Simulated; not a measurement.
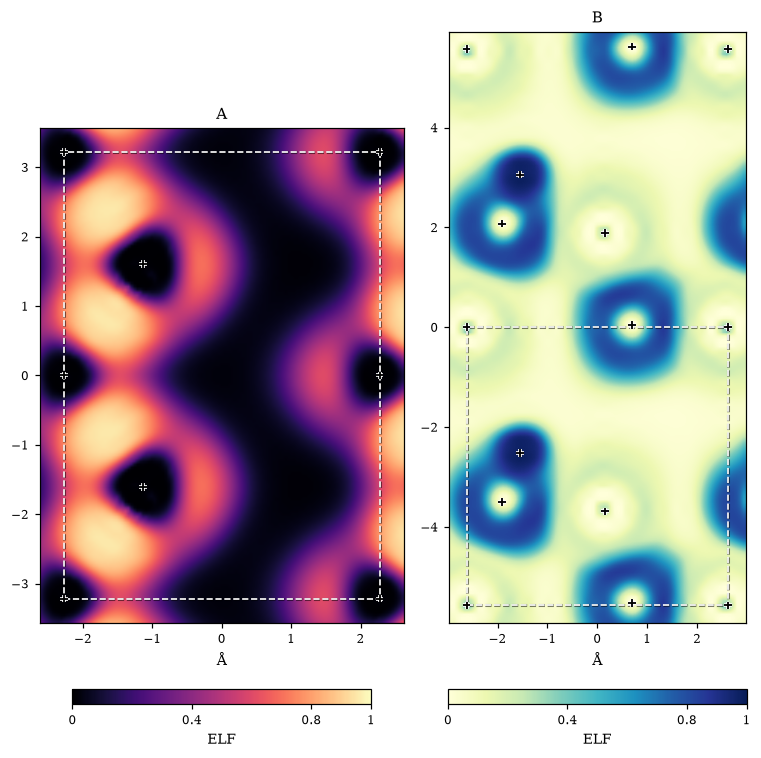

The electron localisation function of 2 systems, each on a plane through atoms (crosses mark nuclei in the plane).

Method: DFT PBE, scalar-relativistic, plane waves, PAW.

System 1: Ga6HN6 (cell charge +1, with a compensating background) (cell with a defect), the (001) plane of the calculation cell. 

```yaml
crystal:
  lattice:
    - [0.00000, 0.00000, -5.24317]
    - [4.82756, 2.78719, 0.00000]
    - [0.00000, -5.57438, 0.00000]
  atoms:
    - { symbol: Ga, position: [0.49679, 0.66858, 0.64296] }
    - { symbol: Ga, position: [0.50584, 0.32902, 0.00045] }
    - { symbol: Ga, position: [0.49675, 0.02605, 0.35794] }
    - { symbol: Ga, position: [0.00966, 0.34158, 0.33520] }
    - { symbol: Ga, position: [0.00966, 0.00679, 0.66564] }
    - { symbol: Ga, position: [0.03615, 0.66718, 0.00039] }
    - { symbol: N, position: [0.12987, 0.67339, 0.66540] }
    - { symbol: N, position: [0.13764, 0.33766, 0.00041] }
    - { symbol: N, position: [0.12986, 0.00840, 0.33542] }
    - { symbol: N, position: [0.63473, 0.34099, 0.32951] }
    - { symbol: N, position: [0.63473, 0.01195, 0.67138] }
    - { symbol: N, position: [0.64259, 0.70119, 0.00040] }
    - { symbol: H, position: [0.70938, 0.87744, 0.00053] }
```

System 2: BP, the (110) plane of the conventional cell. Space group F-43m; a cell that goes back to a database of computed crystals (as listed there, or changed since), not necessarily the ambient phase.

```xyz
8
Lattice="4.5482 0.0000 0.0000 0.0000 0.0000 -4.5482 0.0000 4.5482 0.0000" Properties=species:S:1:pos:R:3 pbc="T T T"
B     2.2741    0.0000   -2.2741
B     0.0000    2.2741   -2.2741
B     0.0000    0.0000    0.0000
B     2.2741    2.2741    0.0000
P     1.1370    1.1370   -3.4111
P     3.4111    3.4111   -3.4111
P     3.4111    1.1370   -1.1370
P     1.1370    3.4111   -1.1370
```

Question: Match each panel to its system.

Answer: Panel A is system 2, BP: the plane holds B and P. B–P (1.97 Å): the ELF peaks at about 0.95 between the atoms; localised, covalent bonding. Panel B is system 1, Ga6HN6: the plane holds Ga, N and H. N–H (1.04 Å): the ELF climbs to about 1 towards the hydrogen, as it does in any bond to H: an ordinary covalent bond to hydrogen.

Wall-clock times: PBE cell relaxation (2 atoms), 1.9 s on 4 threads of Intel Xeon 6975P-C (Granite Rapids); PBE relaxation (13 atoms), 2.3 min on 4 threads of Arm Neoverse N1. Launch command: `dft run input.yaml --threads 4 --pin off --max-ram 8192MiB --backend cpu --events-out ev --progress --plain --runs-dir out`. This isn't a like-for-like benchmark. The hosts were shared with other jobs. The program was a development build.
